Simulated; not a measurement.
## Run report: LuVO4, geometry relaxation (part 3 of 3)

The same run, continued: LuVO4 (I4₁/amd, 12 atoms in the cell); DFT with r2SCAN, PAW plane waves, no spin polarisation; cutoff 500 eV, 5×5×5 k-mesh, cold smearing of 0.0372 eV. The structure derives from an entry of the Crystallography Open Database.

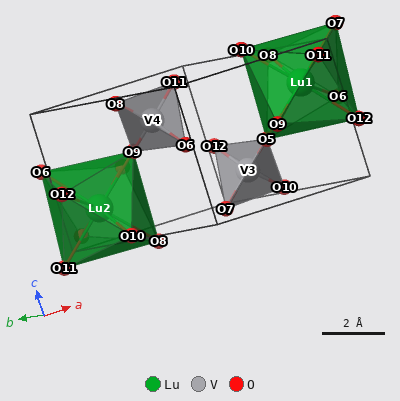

The geometry at step 5 of the log (polyhedral view of the cell of the calculation, seen at an oblique angle; polyhedra are completed across the faces of the cell; atoms are numbered from 1 in the order of the input).

Output, continued
```
  k-point 17: bands = ["-58.5590", "-58.5590", "-46.9440", "-46.9434", "-31.5065", "-31.5065", "-31.3233", "-31.3228", "-31.3166", "-31.3160", "-17.2285", "-17.2240", "-17.1493", "-17.1214", "-17.0176", "-17.0075", "-10.0851", "-10.0035", "-9.4311", "-9.4052", "-9.3100", "-9.2883", "-9.2640", "-9.2510", "3.4775", "3.5670", "3.6613", "3.7248", "3.7392", "3.8001", "4.5716", "4.6877", "4.6920", "4.7730", "5.0561", "5.0745", "5.0930", "5.2929", "5.5569", "5.6426", "5.7544", "5.7894", "5.8018", "5.8032", "5.9406", "5.9679", "6.0150", "6.0375", "6.0539", "6.1044", "6.1156", "6.1567", "6.2769", "6.3187", "6.4118", "6.5407", "6.7497", "6.8181", "6.9565", "7.0567", "7.0916", "7.1107", "11.5334", "11.5653", "11.7447", "11.8669", "12.6547", "12.7517", "13.0664", "13.1557", "13.6601", "13.7967", "15.9601", "15.9973", "16.1341"]
--- Relaxed structure (7 steps of the walk, 7 accepted, 1 SCFs on fresh bases) ---
  F+E_penalty+E_count = -39888.41782361 eV   max|allowed force component| = 8.941e-4 eV/Å   (the final SCF, on the basis selected at the relaxed cell)
  cell:  # Å, volume = 152.9448 Å³
    - [-3.507805062575763, 3.507805062575763, 3.1074483849535675]
    - [3.507805062575763, -3.507805062575763, 3.1074483849535675]
    - [3.507805062575763, 3.507805062575763, -3.1074483849535675]
  atoms:
    - { symbol: Lu, position: [0.875, 0.12500000000000003, 0.75] }
    - { symbol: Lu, position: [0.125, 0.875, 0.24999999999999994] }
    - { symbol: V, position: [0.6250000000000001, 0.37500000000000006, 0.25000000000000006] }
    - { symbol: V, position: [0.375, 0.6250000000000001, 0.7500000000000001] }
    - { symbol: O, position: [0.636468740426962, 0.19956297758616165, 0.4369057628408004] }
    - { symbol: O, position: [0.1995629775861616, 0.26265721474536124, 0.5630942371591998] }
    - { symbol: O, position: [0.2626572147453613, 0.19956297758616165, 0.06309423715919972] }
    - { symbol: O, position: [0.19956297758616157, 0.636468740426962, 0.9369057628408004] }
    - { symbol: O, position: [0.3635312595730382, 0.8004370224138384, 0.5630942371591997] }
    - { symbol: O, position: [0.8004370224138384, 0.3635312595730381, 0.0630942371591997] }
    - { symbol: O, position: [0.7373427852546388, 0.8004370224138384, 0.9369057628408003] }
    - { symbol: O, position: [0.8004370224138384, 0.7373427852546388, 0.43690576284080035] }
--- Löwdin populations: 12 sites ---
  site symbol       q [e]
     0     Lu     23.8568
     1     Lu     23.8568
     2      V     11.5568
     3      V     11.5568
     4      O      6.6061
     5      O      6.6061
     6      O      6.6061
     7      O      6.6061
     8      O      6.6061
     9      O      6.6061
    10      O      6.6061
    11      O      6.6061
  spilling = 0.002609 (of n_electrons = 124.000000)
--- Bader charges: 12 sites ---
  site symbol  charge [e]  shift [e]
     0     Lu      2.2896     0.0009
     1     Lu      2.2896     0.0009
     2      V      2.2693     0.0134
     3      V      2.2693     0.0134
     4      O     -1.1397     0.0036
     5      O     -1.1397     0.0036
     6      O     -1.1397     0.0036
     7      O     -1.1397     0.0036
     8      O     -1.1397     0.0036
     9      O     -1.1397     0.0036
    10      O     -1.1397     0.0036
    11      O     -1.1397     0.0036
  estimated error of the sums over rays = 4.7e-4 e
```

Trajectory as extended XYZ (Å, eV, eV/Å), 8 frames, from step=1 to step=8
```
12
Lattice="-3.5536 3.5536 3.1727 3.5536 -3.5536 3.1727 3.5536 3.5536 -3.1727" Properties=species:S:1:pos:R:3:forces:R:3 step=1 energy=-39888.13588 pressure_GPa=-4.29
Lu    0.0000    5.3304    0.7932    0.0000   0.0000   0.0000
Lu    3.5536   -1.7768    2.3795    0.0000   0.0000   0.0000
V     0.0000    1.7768    2.3795    0.0000   0.0000   0.0000
V     3.5536    1.7768    0.7932    0.0000   0.0000   0.0000
O     0.0000    3.1051    1.3217    0.0000   0.5109  -0.7751
O     2.2253    1.7768   -0.2646   -0.5109   0.0000  -0.7751
O     0.0000    0.4485    1.3217    0.0000  -0.5109  -0.7751
O     4.8819    1.7768   -0.2646    0.5109   0.0000  -0.7751
O     3.5536    0.4485    1.8509    0.0000  -0.5109   0.7751
O    -1.3283    1.7768    3.4373   -0.5109   0.0000   0.7751
O     3.5536    3.1051    1.8509    0.0000   0.5109   0.7751
O     1.3283    1.7768    3.4373    0.5109   0.0000   0.7751
12
Lattice="-3.4920 3.4920 3.0246 3.4920 -3.4920 3.0246 3.4920 3.4920 -3.0246" Properties=species:S:1:pos:R:3:forces:R:3 step=2 energy=-39888.26303 pressure_GPa=5.31
Lu    0.0000    5.2380    0.7562    0.0000   0.0000   0.0000
Lu    3.4920   -1.7460    2.2685    0.0000   0.0000   0.0000
V     0.0000    1.7460    2.2685    0.0000   0.0000   0.0000
V     3.4920    1.7460    0.7562    0.0000   0.0000   0.0000
O     0.0000    3.0713    1.2014    0.0000  -0.3859   0.1879
O     2.1666    1.7460   -0.3109    0.3859   0.0000   0.1879
O     0.0000    0.4206    1.2014    0.0000   0.3859   0.1879
O     4.8173    1.7460   -0.3109   -0.3859   0.0000   0.1879
O     3.4920    0.4206    1.8232    0.0000   0.3859  -0.1879
O    -1.3253    1.7460    3.3355    0.3859   0.0000  -0.1879
O     3.4920    3.0713    1.8232    0.0000  -0.3859  -0.1879
O     1.3253    1.7460    3.3355   -0.3859   0.0000  -0.1879
12
Lattice="-3.5071 3.5071 3.1124 3.5071 -3.5071 3.1124 3.5071 3.5071 -3.1124" Properties=species:S:1:pos:R:3:forces:R:3 step=3 energy=-39888.41681 pressure_GPa=-0.02
Lu    0.0000    5.2606    0.7781    0.0000   0.0000   0.0000
Lu    3.5071   -1.7535    2.3343    0.0000   0.0000   0.0000
V     0.0000    1.7535    2.3343    0.0000   0.0000   0.0000
V     3.5071    1.7535    0.7781    0.0000   0.0000   0.0000
O     0.0000    3.0703    1.2540    0.0000   0.0155  -0.1394
O     2.1902    1.7535   -0.3022   -0.0155   0.0000  -0.1394
O     0.0000    0.4367    1.2540    0.0000  -0.0155  -0.1394
O     4.8239    1.7535   -0.3022    0.0155   0.0000  -0.1394
O     3.5071    0.4367    1.8584    0.0000  -0.0155   0.1394
O    -1.3168    1.7535    3.4146   -0.0155   0.0000   0.1394
O     3.5071    3.0703    1.8584    0.0000   0.0155   0.1394
O     1.3168    1.7535    3.4146    0.0155   0.0000   0.1394
12
Lattice="-3.5044 3.5044 3.1101 3.5044 -3.5044 3.1101 3.5044 3.5044 -3.1101" Properties=species:S:1:pos:R:3:forces:R:3 step=4 energy=-39888.42154 pressure_GPa=0.15
Lu    0.0000    5.2566    0.7775    0.0000   0.0000   0.0000
Lu    3.5044   -1.7522    2.3326    0.0000   0.0000   0.0000
V     0.0000    1.7522    2.3326    0.0000   0.0000   0.0000
V     3.5044    1.7522    0.7775    0.0000   0.0000   0.0000
O     0.0000    3.0663    1.2471    0.0000  -0.0160  -0.0558
O     2.1903    1.7522   -0.3079    0.0160   0.0000  -0.0558
O     0.0000    0.4381    1.2471    0.0000   0.0160  -0.0558
O     4.8185    1.7522   -0.3079   -0.0160   0.0000  -0.0558
O     3.5044    0.4381    1.8630    0.0000   0.0160   0.0558
O    -1.3141    1.7522    3.4181    0.0160   0.0000   0.0558
O     3.5044    3.0663    1.8630    0.0000  -0.0160   0.0558
O     1.3141    1.7522    3.4181   -0.0160   0.0000   0.0558
12
Lattice="-3.5073 3.5073 3.1062 3.5073 -3.5073 3.1062 3.5073 3.5073 -3.1062" Properties=species:S:1:pos:R:3:forces:R:3 step=5 energy=-39888.42295 pressure_GPa=0.23
Lu    0.0000    5.2609    0.7765    0.0000   0.0000   0.0000
Lu    3.5073   -1.7536    2.3296    0.0000   0.0000   0.0000
V     0.0000    1.7536    2.3296    0.0000   0.0000   0.0000
V     3.5073    1.7536    0.7765    0.0000   0.0000   0.0000
O     0.0000    3.0636    1.2394    0.0000   0.0430  -0.0226
O     2.1974    1.7536   -0.3137   -0.0430   0.0000  -0.0226
O     0.0000    0.4437    1.2394    0.0000  -0.0430  -0.0226
O     4.8172    1.7536   -0.3137    0.0430   0.0000  -0.0226
O     3.5073    0.4437    1.8668    0.0000  -0.0430   0.0226
O    -1.3099    1.7536    3.4199   -0.0430   0.0000   0.0226
O     3.5073    3.0636    1.8668    0.0000   0.0430   0.0226
O     1.3099    1.7536    3.4199    0.0430   0.0000   0.0226
12
Lattice="-3.5085 3.5085 3.1071 3.5085 -3.5085 3.1071 3.5085 3.5085 -3.1071" Properties=species:S:1:pos:R:3:forces:R:3 step=6 energy=-39888.42308 pressure_GPa=-0.07
Lu    0.0000    5.2627    0.7768    0.0000   0.0000   0.0000
Lu    3.5085   -1.7542    2.3303    0.0000   0.0000   0.0000
V     0.0000    1.7542    2.3303    0.0000   0.0000   0.0000
V     3.5085    1.7542    0.7768    0.0000   0.0000   0.0000
O     0.0000    3.0658    1.2400    0.0000  -0.0089   0.0061
O     2.1969    1.7542   -0.3136    0.0089   0.0000   0.0061
O     0.0000    0.4427    1.2400    0.0000   0.0089   0.0061
O     4.8201    1.7542   -0.3136   -0.0089   0.0000   0.0061
O     3.5085    0.4427    1.8671    0.0000   0.0089  -0.0061
O    -1.3116    1.7542    3.4207    0.0089   0.0000  -0.0061
O     3.5085    3.0658    1.8671    0.0000  -0.0089  -0.0061
O     1.3116    1.7542    3.4207   -0.0089   0.0000  -0.0061
12
Lattice="-3.5078 3.5078 3.1074 3.5078 -3.5078 3.1074 3.5078 3.5078 -3.1074" Properties=species:S:1:pos:R:3:forces:R:3 step=7 energy=-39888.42313 pressure_GPa=-0.00
Lu    0.0000    5.2617    0.7769    0.0000   0.0000   0.0000
Lu    3.5078   -1.7539    2.3306    0.0000   0.0000   0.0000
V     0.0000    1.7539    2.3306    0.0000   0.0000   0.0000
V     3.5078    1.7539    0.7769    0.0000   0.0000   0.0000
O     0.0000    3.0652    1.2403    0.0000   0.0002  -0.0004
O     2.1965    1.7539   -0.3135   -0.0002   0.0000  -0.0004
O     0.0000    0.4426    1.2403    0.0000  -0.0002  -0.0004
O     4.8191    1.7539   -0.3135    0.0002   0.0000  -0.0004
O     3.5078    0.4426    1.8672    0.0000  -0.0002   0.0004
O    -1.3113    1.7539    3.4209   -0.0002   0.0000   0.0004
O     3.5078    3.0652    1.8672    0.0000   0.0002   0.0004
O     1.3113    1.7539    3.4209    0.0002   0.0000   0.0004
12
Lattice="-3.5078 3.5078 3.1074 3.5078 -3.5078 3.1074 3.5078 3.5078 -3.1074" Properties=species:S:1:pos:R:3:forces:R:3 step=8 energy=-39888.41782 pressure_GPa=0.02
Lu    0.0000    5.2617    0.7769    0.0000   0.0000   0.0000
Lu    3.5078   -1.7539    2.3306    0.0000   0.0000   0.0000
V     0.0000    1.7539    2.3306    0.0000   0.0000   0.0000
V     3.5078    1.7539    0.7769    0.0000   0.0000   0.0000
O     0.0000    3.0652    1.2403    0.0000   0.0009  -0.0007
O     2.1965    1.7539   -0.3135   -0.0009   0.0000  -0.0007
O     0.0000    0.4426    1.2403    0.0000  -0.0009  -0.0007
O     4.8191    1.7539   -0.3135    0.0009   0.0000  -0.0007
O     3.5078    0.4426    1.8672    0.0000  -0.0009   0.0007
O    -1.3113    1.7539    3.4209   -0.0009   0.0000   0.0007
O     3.5078    3.0652    1.8672    0.0000   0.0009   0.0007
O     1.3113    1.7539    3.4209    0.0009   0.0000   0.0007
```

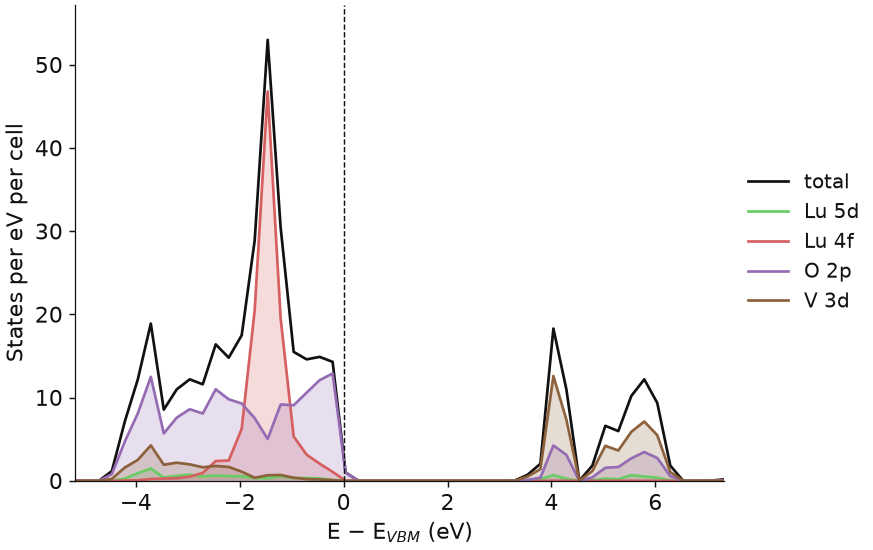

Density of states (projected on Löwdin-orthogonalised atomic shells), with energies from the valence-band top. There is a gap of 3.32 eV on the k-point mesh.

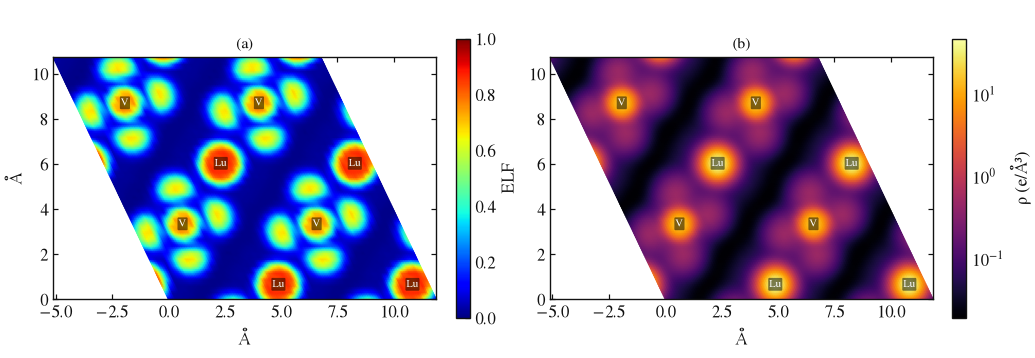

(a) electron localisation function; (b) valence pseudo-density on the plane of lattice vectors 1 and 2 of the input at fractional height 0.750 along vector 3, 2 × 2 cells, interpolated from points about 0.3 Å apart. The plane passes within 0.2 Å of Lu and V sites. The density in this plane falls to 0.019 e/Å³ at its lowest. The fields are smooth PAW fields, not the true ones close to the nuclei.

The run was set up as follows.

Input file
```yaml
crystal:
  lattice:
    - [-3.5535854, 3.5535854, 3.17265308]
    - [3.5535854, -3.5535854, 3.17265308]
    - [3.5535854, 3.5535854, -3.17265308]
  atoms:
    - { symbol: Lu, position: [0.875, 0.125, 0.75] }
    - { symbol: Lu, position: [0.125, 0.875, 0.25] }
    - { symbol: V, position: [0.625, 0.375, 0.25] }
    - { symbol: V, position: [0.375, 0.625, 0.75] }
    - { symbol: O, position: [0.6452, 0.2083, 0.4369] }
    - { symbol: O, position: [0.2083, 0.2714, 0.5631] }
    - { symbol: O, position: [0.2714, 0.2083, 0.0631] }
    - { symbol: O, position: [0.2083, 0.6452, 0.9369] }
    - { symbol: O, position: [0.3548, 0.7917, 0.5631] }
    - { symbol: O, position: [0.7917, 0.3548, 0.0631] }
    - { symbol: O, position: [0.7286, 0.7917, 0.9369] }
    - { symbol: O, position: [0.7917, 0.7286, 0.4369] }
  symmetry: { tolerance: 0.0003 }
kpoints:
  mp_grid: { grid: [5, 5, 5], shift: [0, 0, 0] }
magnetization:
  spin_polarized: false
scf:
  occupations: { method: cold, width: 0.0372 }
  lower_state_search: "off"
hamiltonian:
  pseudopotentials: { kind: paw }
  xc: r2scan
basis:
  ecutwfc: 500
  fft_grid_basis: typed
relax:
  max_steps: 80
  cell: { p_target: 0.0 }
  f_tol: 0.03
output:
  forces: true
  stress: true
  eigenvalues: true
  bader: true
  populations: true
  elf: true
  write_potential: true
  volumetric_format: npy
  dos:
    e_range: [-12, 8]
    de: 0.05
    projected: { site_lists: { Lu: [Lu], O: [O], V: [V] } }
checkpoint:
  read: saved_state
```

Run as:
```bash
dft run input.yaml --threads 2 --pin off --max-ram 3584MiB --backend cpu --events-out ev --progress --plain --runs-dir out
```

Key numbers

| quantity | value |
| --- | --- |
| outcome | converged |
| space group (tolerance 0.01 Å) | I4₁/amd (141) |
| electrons treated | 124 |
| free energy | −39888.4178 eV |
| Fermi energy | 9.208 eV |
| gap on the k-point mesh | 3.32 eV |
| pressure | 0.02 GPa |
| final volume | 152.94 Å³ |
| largest force (length of the vector) at the end | 0.001 eV/Å |
| final cell | a = 5.854 Å, b = 5.854 Å, c = 5.854 Å, α = 106.37°, β = 106.37°, γ = 115.87° |
| hardware | 2 threads of Arm Neoverse N1, 24 GiB of memory available, shared host |
| wall time | 6.1 min (CPU time 12 min) |
| peak memory | 1 GiB |
